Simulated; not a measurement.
# Band-structure calculation of WSe₂ (part 2 of 2)

WSe₂ (P-6m2, 3 atoms in the cell); DFT, HSE06, plane waves, PAW, no spin polarisation; cutoff 420 eV, 6×6×4 k-mesh, fixed occupations. The structure derives from a Materials Project entry. The geometry comes from this level: r2scan-rvv10 (a point of a series of strains). It belongs to a series of runs on one base structure; here: hydrostatic strain +5.2%.

Geometry of the input (Å; fractional positions):
```
3.4683  0.0000  0.0000
-1.7342  3.0037  0.0000
0.0000  0.0000  7.5571
W  0.0000  0.0000  0.0000
Se 0.3333  0.6667  0.2133
Se 0.3333  0.6667  0.7867
```

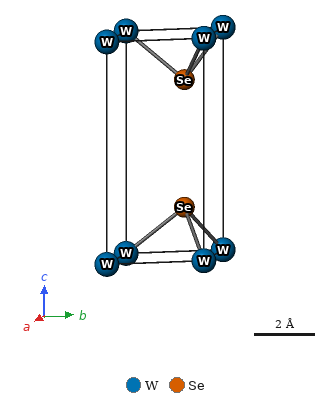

The input geometry (ball-and-stick view of the cell of the calculation, seen slightly off an axis).

## Output, continued
```
  k-point 0: bands = ["-69.8200", "-43.1944", "-43.1944", "-43.1940", "-43.1940", "-43.1500", "-43.1500", "-43.1485", "-43.1485", "-43.1321", "-43.1288", "-32.5960", "-32.5802", "-32.5802", "-7.6457", "-6.1062", "1.6921", "5.1443", "5.1443", "6.4320", "6.4320", "6.8181", "8.1740", "11.4685", "11.4685", "11.7273", "11.7273"]
  k-point 1: bands = ["-69.8200", "-43.1944", "-43.1944", "-43.1940", "-43.1940", "-43.1500", "-43.1500", "-43.1485", "-43.1485", "-43.1321", "-43.1288", "-32.5960", "-32.5801", "-32.5801", "-7.6334", "-6.1304", "1.8108", "5.1461", "5.1461", "6.3586", "6.4286", "6.4286", "8.4265", "11.4553", "11.4553", "11.7452", "11.7452"]
  k-point 2: bands = ["-69.8200", "-43.1944", "-43.1944", "-43.1940", "-43.1940", "-43.1500", "-43.1500", "-43.1485", "-43.1485", "-43.1321", "-43.1288", "-32.5960", "-32.5802", "-32.5802", "-7.6208", "-6.1548", "1.9404", "5.1479", "5.1479", "5.9847", "6.4253", "6.4253", "8.5844", "11.4436", "11.4436", "11.7619", "11.7619"]
  k-point 20: bands = ["-69.8119", "-43.1933", "-43.1925", "-43.1924", "-43.1922", "-43.1512", "-43.1499", "-43.1495", "-43.1492", "-43.1307", "-43.1274", "-32.7136", "-32.7046", "-32.5559", "-5.6698", "-5.3167", "2.6276", "2.6357", "3.6648", "4.1166", "4.8203", "5.7782", "8.1974", "9.6261", "11.8986", "12.2291", "13.2777"]
```

## File bands.tsv
```
# k_distance	band_0	band_1	band_2	band_3	band_4	band_5	band_6	band_7	band_8	band_9	band_10	band_11	band_12	band_13	band_14	band_15	band_16	band_17	band_18	band_19	band_20	band_21	band_22	band_23	band_24	band_25	band_26
# fermi_ev = 8.584438
# lock_threshold_ev = 1e-6
# [0, 0, 0] at k_distance = 0.000000
# [0.5, 0, 0] at k_distance = 1.045918
# [0.3333333333, 0.3333333333, 0] at k_distance = 1.649779
# [0, 0, 0.5] at k_distance = 2.927046
# [0.5, 0, 0.5] at k_distance = 3.972964
# [0.3333333333, 0.3333333333, 0.5] at k_distance = 4.576825
# levels_relative_to = fermi_ev
# free_energy_ev = -21328.358283
# largest_residual_norms_ev = 4.725e-5 1.039e-4 1.555e-4 1.160e-4 1.212e-4 1.185e-4 1.196e-4 1.164e-4 1.175e-4 1.435e-4 1.273e-4 8.106e-5 8.010e-5 8.345e-5 2.573e-4 2.816e-4 8.840e-4 7.419e-4 9.297e-4 7.131e-4 1.231e-3 1.262e-3 9.699e-4 7.271e-4 8.794e-4 1.198e-3 1.323e-3
0.000000	-78.404478	-51.778805	-51.778805	-51.778402	-51.778402	-51.734439	-51.734439	-51.732908	-51.732908	-51.716526	-51.713265	-41.180469	-41.164601	-41.164601	-16.230098	-14.690633	-6.892316	-3.440148	-3.440148	-2.152454	-2.152454	-1.766332	-0.410412	2.884018	2.884018	3.142831	3.142831
1.045918	-78.397246	-51.778804	-51.778061	-51.776177	-51.775841	-51.734994	-51.734525	-51.734478	-51.733255	-51.715316	-51.711972	-41.350152	-41.209183	-41.144646	-14.516958	-13.995293	-7.027459	-5.442956	-5.000549	-3.852642	-2.160004	-1.980600	-1.386619	2.079293	2.441400	4.203983	4.373889
1.649779	-78.396360	-51.777719	-51.776923	-51.776862	-51.776649	-51.735646	-51.734322	-51.733936	-51.733692	-51.715192	-51.711828	-41.298052	-41.289084	-41.140360	-14.276796	-13.872827	-5.977388	-5.934393	-4.951786	-4.685659	-3.698495	-2.477724	-0.415940	1.040201	3.408862	3.653588	5.024354
2.927046	-78.404478	-51.778804	-51.778804	-51.778396	-51.778396	-51.734444	-51.734444	-51.732905	-51.732905	-51.716514	-51.713284	-41.180472	-41.164591	-41.164591	-16.205284	-14.739269	-6.643989	-3.436506	-3.436506	-2.599780	-2.159129	-2.159129	0.000000	2.859149	2.859149	3.177419	3.177419
3.972964	-78.397250	-51.778809	-51.778059	-51.776177	-51.775847	-51.734998	-51.734523	-51.734482	-51.733255	-51.715287	-51.711999	-41.350200	-41.209209	-41.144629	-14.493766	-14.025618	-6.992235	-5.509211	-4.811230	-3.862282	-2.539436	-1.958988	-1.266183	2.086416	2.462271	3.761632	4.631540
4.576825	-78.396356	-51.777719	-51.776917	-51.776856	-51.776648	-51.735642	-51.734316	-51.733931	-51.733685	-51.715157	-51.711852	-41.298055	-41.289071	-41.140293	-14.254191	-13.901123	-5.956802	-5.948708	-4.919620	-4.467875	-3.764149	-2.806267	-0.387012	1.041649	3.314129	3.644622	4.693227
```

## File v_z.tsv
```
# z_ang	v_es[eV]	v_tot[eV]
# format = dft-planar-average/11
# xc	hse06
# density_cutoff_ev	1680
# datasets	W=:simpson_from_first_knot:soft:fock:shift=0	Se=:simpson_from_first_knot:soft:fock:shift=0
# lattice	3.468338750	0.000000000	0.000000000
# lattice	-1.734169375	3.003669466	0.000000000
# lattice	0.000000000	0.000000000	7.557136519
# sites	3
# site	74	0.000000000	-0.000000000	0.000000000
# site	34	-0.000000000	2.002446311	1.611684262
# site	34	-0.000000000	2.002446311	5.945452258
0.000000	-6.050628e0	-1.722485e1
0.139947	-5.617754e0	-1.672682e1
0.279894	-4.372635e0	-1.523318e1
0.419841	-2.510725e0	-1.305598e1
0.559788	-3.730330e-1	-1.052880e1
0.699735	1.427986e0	-8.429493e0
0.839682	2.535817e0	-7.124226e0
0.979629	3.165408e0	-6.445828e0
1.119576	3.603554e0	-6.065811e0
1.259523	3.989649e0	-5.804505e0
1.399470	4.304522e0	-5.569387e0
1.539417	4.554455e0	-5.280177e0
1.679364	4.786768e0	-4.875409e0
1.819311	5.064124e0	-4.246957e0
1.959258	5.463325e0	-3.395417e0
2.099205	6.090597e0	-2.187311e0
2.239152	7.132824e0	-5.761362e-1
2.379099	8.692119e0	1.639989e0
2.519046	1.042653e1	3.992277e0
2.658992	1.172413e1	5.982288e0
2.798939	1.248921e1	7.320898e0
2.938886	1.297773e1	8.429873e0
3.078833	1.329403e1	9.199473e0
3.218780	1.349957e1	9.896172e0
3.358727	1.362799e1	1.032674e1
3.498674	1.370716e1	1.091316e1
3.638621	1.374812e1	1.131958e1
3.778568	1.376206e1	1.099505e1
3.918515	1.374812e1	1.131958e1
4.058462	1.370716e1	1.091316e1
4.198409	1.362799e1	1.032674e1
4.338356	1.349957e1	9.896172e0
4.478303	1.329403e1	9.199473e0
4.618250	1.297773e1	8.429873e0
4.758197	1.248921e1	7.320898e0
4.898144	1.172413e1	5.982288e0
5.038091	1.042653e1	3.992277e0
5.178038	8.692119e0	1.639989e0
5.317985	7.132824e0	-5.761362e-1
5.457932	6.090597e0	-2.187311e0
5.597879	5.463325e0	-3.395417e0
5.737826	5.064124e0	-4.246957e0
5.877773	4.786768e0	-4.875409e0
6.017720	4.554455e0	-5.280177e0
6.157667	4.304522e0	-5.569387e0
6.297614	3.989649e0	-5.804505e0
6.437561	3.603554e0	-6.065811e0
6.577508	3.165408e0	-6.445828e0
6.717455	2.535817e0	-7.124226e0
6.857402	1.427986e0	-8.429493e0
6.997349	-3.730330e-1	-1.052880e1
7.137296	-2.510725e0	-1.305598e1
7.277243	-4.372635e0	-1.523318e1
7.417190	-5.617754e0	-1.672682e1
```

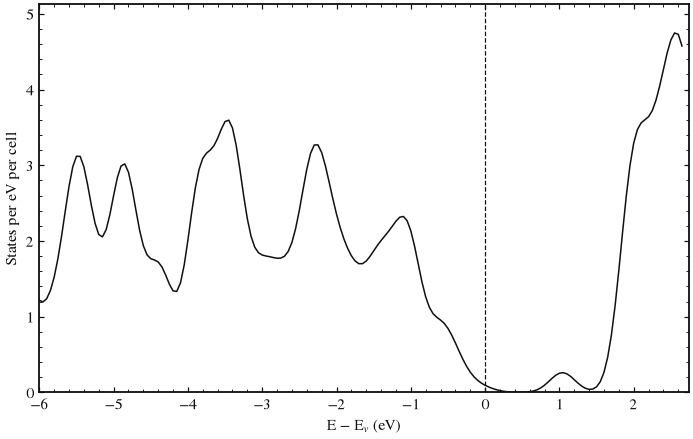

Density of states (the curve is built from the levels of the k mesh with Gaussians 0.4 eV wide, which also blur the band edges), with energies from the valence-band top. There is a gap of 1.04 eV on the k-point mesh. Small ripples come from the finite k-point mesh.

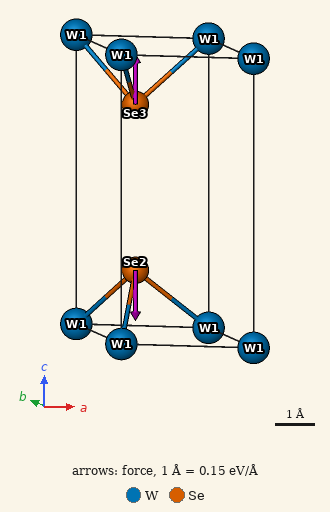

Forces on the atoms as pink arrows (ball-and-stick view of the cell of the calculation, seen slightly off an axis; atoms are numbered from 1 in the order of the input). The largest act on Se2, Se3 (0.20 eV/Å). The geometry is not a stationary point of this energy.

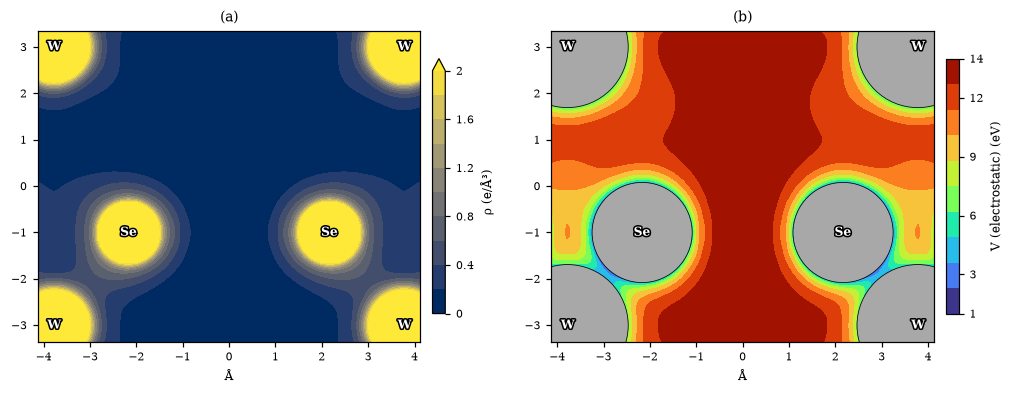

(a) valence charge density (pseudo); (b) electrostatic potential energy of an electron on the (110) plane of the conventional cell. Grey discs, where drawn, cover atomic cores. The section cuts through W and Se sites. W–Se (2.57 Å): the density is about 0.54 e/Å³ at the midpoint. The density dies away to nearly zero in the voids. Outside the cores the potential energy rises away from the atoms and is highest about 2.0 Å from the nearest atoms; outside the discs it spans about 12 eV, and its zero is arbitrary. The plotted fields are those of the smooth pseudo-waves, so they aren't physical inside the PAW spheres.

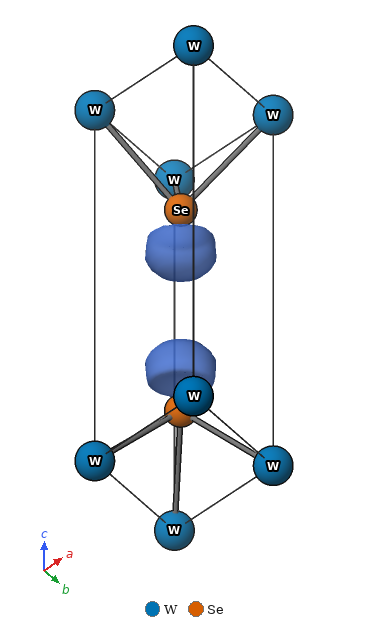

Isosurface of the electron localisation function at 0.85 (blue), seen at an oblique angle. Only the valence region is drawn (cores and ρ < 0.01 e/Å³ removed). Sticks mark near contacts. The outline is the cell set on symmetry axes. Along the contacts the grid gives the following. W–Se (2.57 Å): the ELF is about 0.60 at the midpoint.

## Key numbers

```csv
quantity,value
outcome,converged
space group (tolerance 0.01 Å),P-6m2 (187)
electrons treated,46
free energy,−21328.3583 eV
Fermi energy,8.584 eV
gap on the k-point mesh,1.04 eV
pressure,−7.05 GPa
largest force (length of the vector),0.200 eV/Å
wall time,52 s (CPU time 3.2 min)
peak memory,2.1 GiB
```

Warnings of the run: the exchange loop's threshold is looser than advised for the stress; the SCF threshold is looser than advised for the printed stress. Spin–orbit coupling is left out, which matters for W.

Hardware used: 4 threads of Arm Neoverse V2. The host was shared with other jobs. The program was a development build.
